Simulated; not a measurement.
## Single-point calculation, with input and output: SiC

SiC (slab, 8 atoms in the cell), computed with DFT PBEsol, scalar-relativistic, plane waves, PAW, no spin polarisation.

The structure derives from an entry of the Crystallography Open Database. It belongs to a series of runs on one base structure; here: the substrate alone at its places in the stack. Figures and captions count atoms from 1; the log counts them from 0 in places.

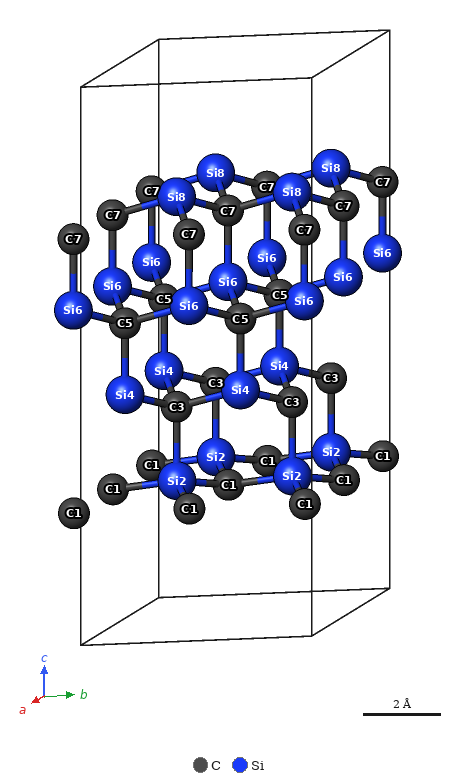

The input geometry (ball-and-stick view of the 2 × 2 repeat of the cell, with the vacuum cut short, seen slightly off an axis; atoms are numbered from 1 in the order of the input). An atom can appear more than once, as a periodic image. Near neighbours in the periodic cell (some may lie outside the picture): C has 3 Si at 1.82 Å; Si has 4 C at 1.82 to 1.99 Å; C has 4 Si at 1.87 to 1.99 Å; Si has 3 C at 1.88 to 1.89 Å.

Results in brief:

```json
{"quantity": "outcome", "value": "converged"}
{"quantity": "electrons treated", "value": "32"}
{"quantity": "free energy", "value": "−3470.7512 eV"}
{"quantity": "work function, top face", "value": "4.55 eV"}
{"quantity": "work function, bottom face", "value": "5.82 eV"}
{"quantity": "Fermi energy", "value": "−0.445 eV"}
{"quantity": "gap on the k-point mesh", "value": "none (metallic)"}
{"quantity": "work function (upper face)", "value": "4.55 eV"}
{"quantity": "largest force (length of the vector)", "value": "0.817 eV/Å"}
{"quantity": "hardware", "value": "4 threads of Intel Xeon @ 2.50GHz (Skylake/Cascade Lake), 32 GiB of memory available, shared host"}
{"quantity": "wall time", "value": "11 s (CPU time 43 s)"}
{"quantity": "peak memory", "value": "0.69 GiB"}
```

The program warns: the exchange-correlation potential is rough where the density is thin.

Input:
```yaml
crystal:
  lattice:
    - [3.0806203186, 0.0, 0.0]
    - [-1.5403101593, 2.6678954553, 0.0]
    - [0.0, 0.0, 32.7308418044]
  atoms:
    - { symbol: C, position: [0.0432768144, -0.0432768144, 0.2306049254] }
    - { symbol: Si, position: [0.3767897902, 0.6232102098, 0.2417395961] }
    - { symbol: C, position: [0.3794560048, 0.6205439952, 0.3024983519] }
    - { symbol: Si, position: [0.7128118595, 0.2871881405, 0.3202464592] }
    - { symbol: C, position: [0.7131767103, 0.2868232897, 0.3787896241] }
    - { symbol: Si, position: [0.0465615594, -0.0465615594, 0.3973084015] }
    - { symbol: C, position: [0.0464770184, -0.0464770184, 0.4556889289] }
    - { symbol: Si, position: [0.3793219238, 0.6206780762, 0.474830208] }
basis:
  ecutwfc: 420
kpoints:
  mp_grid: { grid: [12, 12, 1] }
hamiltonian:
  xc: pbesol
scf:
  occupations: { method: gaussian, width: 0.1 }
output:
  forces: true
  stress: true
  eigenvalues: true
  write_density: true
  write_potential: true
  elf: true
  volumetric_format: npy
efield:
  axis: 3
  dipole_correction: true
  ramp_width: 0.04
```

Launched with:
```bash
dft run input.yaml --threads 4 --pin off --max-ram 10240MiB --backend cpu --events-out ev --progress --plain --runs-dir out
```

Output:
```
Engine: dft, x86_64-unknown-linux-gnu
Pseudopotentials: kind: paw
Pseudopotential: C, paw, valence charge 4, recommended cutoff 420 eV (normal), C.paw
Pseudopotential: Si, paw, valence charge 4, recommended cutoff 420 eV (normal), Si.paw
Functional definition: PBEsol
  exchange = pbesol_x
  correlation = pbesol_c
Crystal: 8 atoms, lattice volume = 269.007 Å³
Basis set: ecut = 420 eV, 5257 PW (Γ), exchange–correlation on 48×48×450 points (8 copies of the dense FFT grid, shifted against one another)
Bands: 24, of which v1, the nominal top of the filled ones, is band 16 counted from 1 (15 counted from 0)
Symmetry: 2 space group operations
Space group: Cm (ITA 8), of the structure as read, at distance tolerance 6.5e-5 Å
k-points: 43 of 144 (time reversal used)
Non-local potential: C, projectors of the file, l = 0: 2, l = 1: 2, l = 2: 1
Non-local potential: Si, projectors of the file, l = 0: 2, l = 1: 2, l = 2: 2
PAW form: soft (Blöchl's): semilocal exchange-correlation on the pseudo side does not see the compensation charge
PAW frozen core: C, regenerated for the run's functional, and the local potential with it (the file was generated under x = pbe(κ = 0.804, μ = 0.2195149727645171), c = pbe(β = 0.06672455060314922))
PAW frozen core: Si, regenerated for the run's functional, and the local potential with it (the file was generated under x = pbe(κ = 0.804, μ = 0.2195149727645171), c = pbe(β = 0.06672455060314922))
PAW one-centre angular grid: C, 110 points (default); XC on 64 Gauss nodes
PAW one-centre angular grid: Si, 110 points (default); XC on 64 Gauss nodes
Initial density: superposition of atomic densities (neutral atoms: chi_scale 0, normalization atom), corrected by the library's trained network
Initial wavefunctions: pseudopotential atomic-orbital guess
Functional: x = pbesol(κ = 0.804, μ = 0.12345679012345678), c = pbesol(β = 0.046)
SCF iter   1: F=—  HF=-3470.868925 eV  |F-HF|=—  |Δ(HF+E_count)|=         —  Δρ=1.60e-2  dr2=1.74e1  ethr=1.77e-3  p=0.102 e·Å  D=6.84e-2 V/Å  ΔV_dip=-2.24 eV  dr2_dipole=7.18e0  V_vac-E_F(+/−)=4.44/6.68 eV  ⟨swp⟩=9.5  Hψ=7879  notcnv=0  defer=57
efield: sawtooth ramp at fractional position 0.8327 (placed from the atoms, in the widest stretch of the axis that holds none; the zero of the levels goes with the place), width 0.0400; the density the first Hamiltonian is built on has a dipole p = 0.102 e·Å; the dipole correction subtracts the counter field D = 6.84e-2 V/Å, which shifts the + side's vacuum level by -2.24 eV against the − side's; the planar-averaged density in the ramp window peaks in size at 1.4e-6 e/Å³
preconditioner: auto → LDOS  [metal: Δε(μ)=0.087 eV  Ē_g=10.826 eV  σ=0.100 eV  W_gap=0.43  n_scr=18 (ndim 8)  ℏωp=12.8 eV  f_vac=0.628  D(μ)=4.15/eV (n_scr^D=16)  β→1.0]
SCF iter   2: F=—  HF=-3470.919350 eV  |F-HF|=—  |Δ(HF+E_count)|=   5.04e-2  Δρ=1.82e-2  dr2=2.53e1  ethr=1.77e-3  p=0.049 e·Å  D=3.28e-2 V/Å  ΔV_dip=-1.07 eV  dr2_dipole=9.88e0  V_vac-E_F(+/−)=4.77/5.84 eV  ⟨swp⟩=3.6  Hψ=2180  notcnv=0  defer=96
SCF iter   3: F=—  HF=-3470.750657 eV  |F-HF|=—  |Δ(HF+E_count)|=   1.69e-1  Δρ=1.02e-3  dr2=8.58e-3  ethr=1.77e-3  p=0.063 e·Å  D=4.25e-2 V/Å  ΔV_dip=-1.39 eV  dr2_dipole=2.62e-3  V_vac-E_F(+/−)=4.63/6.02 eV  ⟨swp⟩=2.0  Hψ=1075  notcnv=0  defer=96
SCF iter   4: F=—  HF=-3470.751344 eV  |F-HF|=—  |Δ(HF+E_count)|=   6.87e-4  Δρ=4.55e-4  dr2=9.26e-3  ethr=2.68e-5  p=0.060 e·Å  D=4.04e-2 V/Å  ΔV_dip=-1.32 eV  dr2_dipole=3.74e-3  V_vac-E_F(+/−)=4.60/5.93 eV  ⟨swp⟩=2.3  Hψ=2063  notcnv=0  defer=101
SCF iter   5: F=—  HF=-3470.751234 eV  |F-HF|=—  |Δ(HF+E_count)|=   1.10e-4  Δρ=1.40e-4  dr2=2.17e-4  ethr=2.68e-5  p=0.058 e·Å  D=3.92e-2 V/Å  ΔV_dip=-1.28 eV  dr2_dipole=3.13e-5  V_vac-E_F(+/−)=4.58/5.86 eV  ⟨swp⟩=1.2  Hψ=948  notcnv=0  defer=101
SCF iter   6: F=—  HF=-3470.751257 eV  |F-HF|=—  |Δ(HF+E_count)|=   2.35e-5  Δρ=5.59e-5  dr2=2.34e-5  ethr=6.77e-7  p=0.058 e·Å  D=3.89e-2 V/Å  ΔV_dip=-1.27 eV  dr2_dipole=2.52e-6  V_vac-E_F(+/−)=4.56/5.83 eV  ⟨swp⟩=2.4  Hψ=1572  notcnv=0  defer=101
SCF iter   7: F=—  HF=-3470.751194 eV  |F-HF|=—  |Δ(HF+E_count)|=   6.33e-5  Δρ=3.66e-5  dr2=1.69e-5  ethr=7.31e-8  p=0.058 e·Å  D=3.90e-2 V/Å  ΔV_dip=-1.28 eV  dr2_dipole=5.31e-6  V_vac-E_F(+/−)=4.55/5.82 eV  ⟨swp⟩=2.4  Hψ=1660  notcnv=0  defer=101
SCF iter   8: F=—  HF=-3470.751194 eV  |F-HF|=—  |Δ(HF+E_count)|=   3.72e-8  Δρ=2.32e-5  dr2=6.41e-6  ethr=5.28e-8  p=0.058 e·Å  D=3.90e-2 V/Å  ΔV_dip=-1.28 eV  dr2_dipole=2.30e-6  V_vac-E_F(+/−)=4.54/5.82 eV  ⟨swp⟩=2.2  Hψ=1387  notcnv=0  defer=101
SCF iter   9: F=—  HF=-3470.751194 eV  |F-HF|=—  |Δ(HF+E_count)|=   3.44e-7  Δρ=1.03e-5  dr2=5.91e-7  ethr=2.00e-8  p=0.058 e·Å  D=3.90e-2 V/Å  ΔV_dip=-1.28 eV  dr2_dipole=2.31e-9  V_vac-E_F(+/−)=4.54/5.82 eV  ⟨swp⟩=1.0  Hψ=930  notcnv=0  defer=101
SCF iter  10: F=—  HF=-3470.751195 eV  |F-HF|=—  |Δ(HF+E_count)|=   2.89e-7  Δρ=8.75e-6  dr2=2.61e-6  ethr=3.13e-10  p=0.058 e·Å  D=3.90e-2 V/Å  ΔV_dip=-1.28 eV  dr2_dipole=1.02e-6  V_vac-E_F(+/−)=4.54/5.82 eV  ⟨swp⟩=25.1  Hψ=10732  notcnv=0
SCF iter  11: F=—  HF=-3470.751195 eV  |F-HF|=—  |Δ(HF+E_count)|=   9.54e-8  Δρ=3.13e-6  dr2=1.40e-7  ethr=1.85e-9  p=0.058 e·Å  D=3.90e-2 V/Å  ΔV_dip=-1.28 eV  dr2_dipole=2.92e-8  V_vac-E_F(+/−)=4.54/5.82 eV  ⟨swp⟩=1.0  Hψ=929  notcnv=0
SCF iter  12: F=-3470.751195 eV  HF=-3470.751195 eV  |F-HF|=5.00e-8  |Δ(HF+E_count)|=   3.19e-8  Δρ=1.64e-6  dr2=5.90e-8  ethr=3.13e-10  p=0.058 e·Å  D=3.90e-2 V/Å  ΔV_dip=-1.28 eV  dr2_dipole=1.84e-8  V_vac-E_F(+/−)=4.54/5.82 eV  ⟨swp⟩=12.9  Hψ=7939  notcnv=0
SCF 1 converged in 12 iterations: F = -3470.751195 eV  dr2 = 5.90e-8
  greatest PAW one-centre occupation: 0.665 electrons in one spin orbital (limit 2), on the C atom at site 0 (counted from 0), in its partial waves of l = 0
```

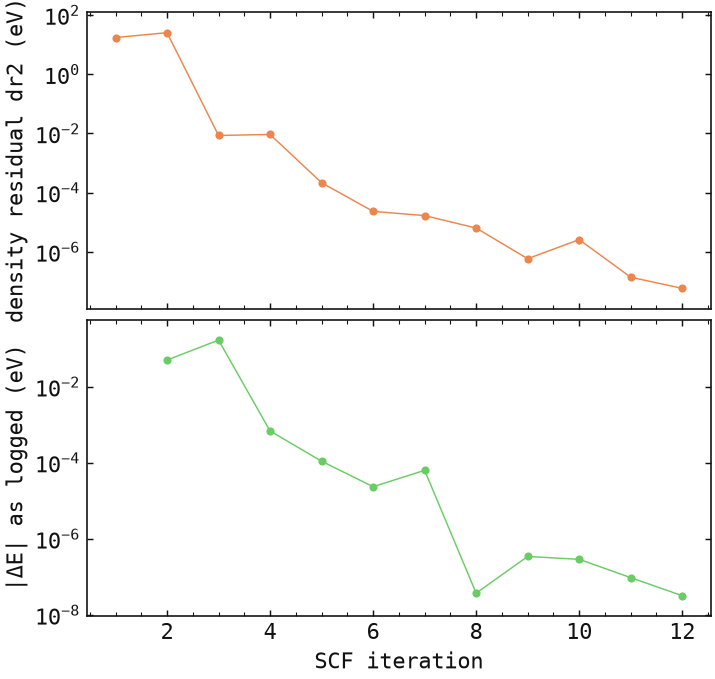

Convergence of the self-consistent field: density residual dr2 and size of the energy change against the SCF iteration. The residual comes down, with one marked jump up, by a factor of about 4, at step 10.

```
WARN: The input density's exchange-correlation potential varies sharply where the density is thin. Do not read a vacuum level from v_tot or v_xc, or from such a field of the output density. On a cell that repeats whose density bears no net charge and no dipole along the vacuum's axis use v_es (v_loc + v_h of the components); under efield.dipole_correction with no amplitude use v_es + v_field, which holds any external_charges[].barrier, or the levels of the report's work_function block, which leave it out; under a non-zero efield.amplitude the vacuum is tilted and has no level; on a cell that repeats and bears such a dipole with no correction it is tilted too, and efield.dipole_correction with no amplitude gives each side of its ramp a level where efield: is served; in a cell that repeats whose density bears a net charge (total_charge, or a fill off its count) it is curved and has none; of a slab under crystal.periodic whose density bears no net charge use v_es, which has a level on each side, short of where the two are joined; of another it falls or rises all the way out and has none; of a slab beside external_charges read slab_vacuum_level instead, which it has where they leave it neutral. The grid or the basis barely resolves most such structure, and the values can differ between equally converged runs; as a rule a tighter scf.convergence.dr2_threshold does not remove it. Where the density itself ripples (under the LDA too) a higher basis.ecutwfc lessens it. The files hold the spikes' plane waves up to the density's cutoff. Files: v_tot and the like, and their columns of v_z.tsv (output.write_potential); v_xc and the like, and their columns of v_comp_z.tsv (output.write_potential_components); where files of the output density stand in their place, no point of their own thin density is over the threshold below, and this is of outcome.potential() and, of a run that writes arrays (npy), the arrays of these names. Measured: with its Gaussian average of σ = 0.25 Å subtracted twice, the exchange-correlation potential is over 0.1 eV at 2 of the grid points where the equally averaged density (valence and model cores) is under 1e-3 e/Å³, and 0.105 eV at the most among them, at an averaged density of 2.5e-8 e/Å³. See output.write_potential in the manual, Limitations
SCF converged after 12 iterations
Free energy (F): -3470.751195 eV
Harris-Foulkes:  -3470.751195 eV  (|F-HF|=5.00e-8)
Internal energy: -3470.713461 eV  (E = F + TS)
E sigma→0 (E₀):  -3470.732328 eV
Entropy (-TS):   -0.037734 eV (-4.717 meV/atom)
Fermi energy:    -0.444584 eV
Dipole field:    D = 0.038843 V/Å  (p = 0.057745 e·Å, saw-weighted, corrected)
Work function:   Φ+ = 4.5455 eV   Φ− = 5.8169 eV
Levels:          The Fermi level and band energies are counted from a zero that moves with the ramp; work functions are not
--- Per-component energies (eV) ---
  E_band       = -220.782268
  E_kinetic    = 534.153021
  E_local      = -30410.879434  (includes V_loc(G=0)·N_el)
  E_nonlocal   = 209.834077
  E_hartree    = 14957.073908
  E_xc         = -414.931058
  E_vxc        = -431.769100  (∫ρ·V_xc dr)
  E_paw        = -2376.714708  (= ΣΔE_a)
  E_vpaw       = -36.391369  (= ΣTr[D̂ρ^β])
  E_aug_tail   = 0.000053  (compensation charges beyond the density's cutoff)
  E_efield     = 0.001122  (sawtooth field / dipole correction)
  E_vefield    = 0.104125  (∫n·V_field dr)
  E_ewald      = 14030.538913
  E_core_change = 0.210645  (= ΣΔE_core)
  E_smearing   = -0.037734  (= −TS)
  E_closure    = 0.000000  (closes the sum)
  Σ components = -3470.751195   (vs F -3470.751195, Δ=0.00e0)
--- Forces (eV/Å), atoms counted from 1 ---
  atom   1  C      0.00742805    -0.00428859    -0.03301440
  atom   2  Si     0.00202289    -0.00116791    -0.06340567
  atom   3  C     -0.00344475     0.00198883     0.18593986
  atom   4  Si    -0.00166048     0.00095868    -0.22064924
  atom   5  C      0.00032773    -0.00018922     0.23048817
  atom   6  Si    -0.00503365     0.00290618    -0.21999862
  atom   7  C     -0.03274672     0.01890633     0.81590412
  atom   8  Si     0.03310747    -0.01911461    -0.69514234
  max |Σ_I F_I| component: 1.22e-4 eV/Å
--- Stress (GPa, compression-positive) ---
        0.824545       0.010807      -0.008767
        0.010807       0.837024       0.005061
       -0.008767       0.005061       0.081973
  P = ⅓ Tr σ = 0.5812 GPa (5.812 kbar)
--- Band table (eV; the first three rows and the last of 43) ---
  k-point 0: bands = ["-16.5736", "-15.6827", "-14.6207", "-13.2120", "-8.9230", "-6.5376", "-3.9812", "-2.5431", "-2.5321", "-2.0911", "-2.0903", "-1.7116", "-1.7013", "-1.1675", "-1.1584", "-1.0408", "-0.1536", "3.8315", "4.0439", "4.5044", "4.6295", "4.9694", "5.2217", "5.4331"]
  k-point 1: bands = ["-16.4537", "-15.5647", "-14.5070", "-13.1017", "-8.8220", "-6.4572", "-3.9699", "-3.1445", "-2.7484", "-2.6419", "-2.3000", "-2.2531", "-1.8366", "-1.6492", "-1.2389", "-0.8567", "-0.1329", "3.9717", "4.2690", "4.6720", "4.8233", "5.0978", "5.4270", "5.5305"]
  k-point 2: bands = ["-16.0971", "-15.2145", "-14.1708", "-12.7771", "-8.5366", "-6.2782", "-4.6298", "-4.2322", "-3.6202", "-3.4028", "-3.2157", "-2.6745", "-2.6567", "-2.1670", "-1.4715", "-0.6491", "-0.1730", "3.5296", "4.2246", "4.3921", "5.0283", "5.2129", "5.4241", "5.8147"]
  k-point 42: bands = ["-13.2315", "-12.7178", "-12.1325", "-11.0480", "-9.7202", "-9.0776", "-8.5165", "-7.9482", "-5.3530", "-4.6266", "-4.5037", "-3.8647", "-3.2773", "-3.2397", "-2.3938", "-0.8515", "-0.3866", "0.9593", "2.0223", "3.0967", "3.7051", "4.4658", "5.4114", "6.2620"]
```

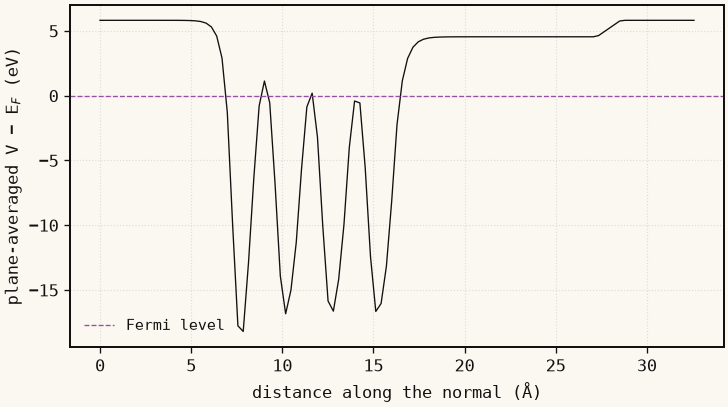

Plane average of the electrostatic potential energy of an electron across the cell, from the Fermi level. The vacuum level lies 4.55 eV above the Fermi level on the upper side and 5.82 eV on the lower.

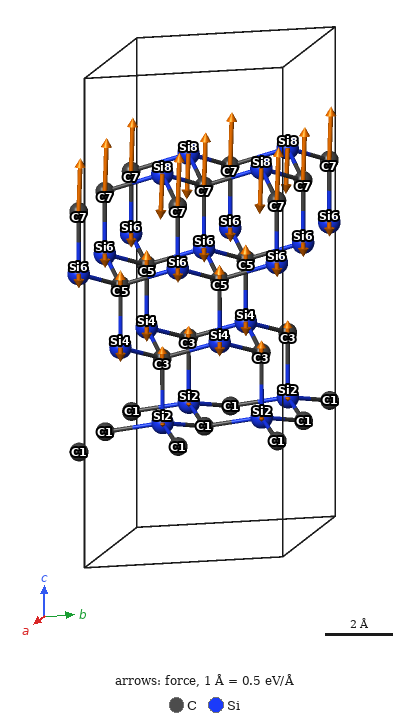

Forces on the atoms as orange arrows (ball-and-stick view of the 2 × 2 repeat of the cell, with the vacuum cut short, seen slightly off an axis; atoms are numbered from 1 in the order of the input); the smallest are left out. The largest act on C7 (0.82 eV/Å); Si8 (0.70 eV/Å). The geometry is not a stationary point of this energy.

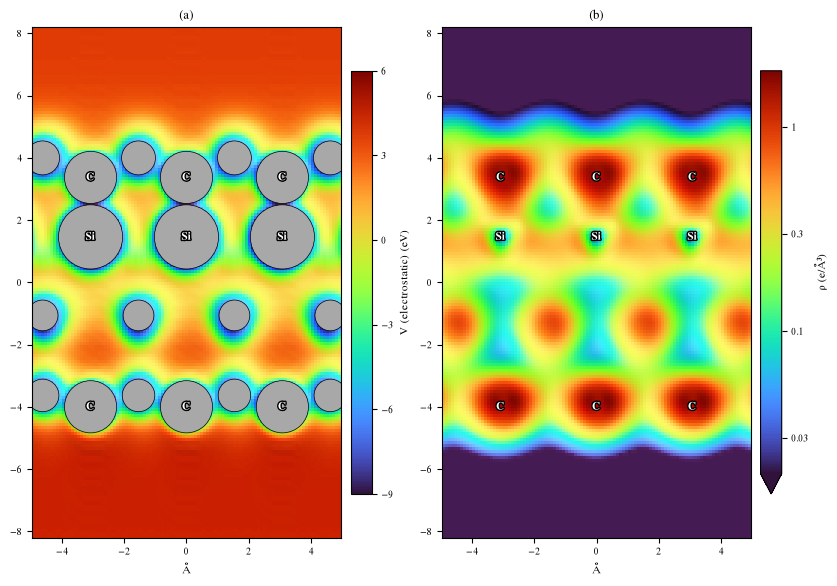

(a) electrostatic potential (local pseudopotential plus Hartree) felt by an electron; (b) valence electron density on the (11̄0) plane of the calculation cell, a cut from vacuum to vacuum. Grey discs, where drawn, cover atomic cores. The section cuts through C and Si sites. Si–C (1.91 Å): ρ is about 0.79 e/Å³ halfway. The density dies away to nearly zero in the vacuum. The fields are those of the smooth PAW valence density.
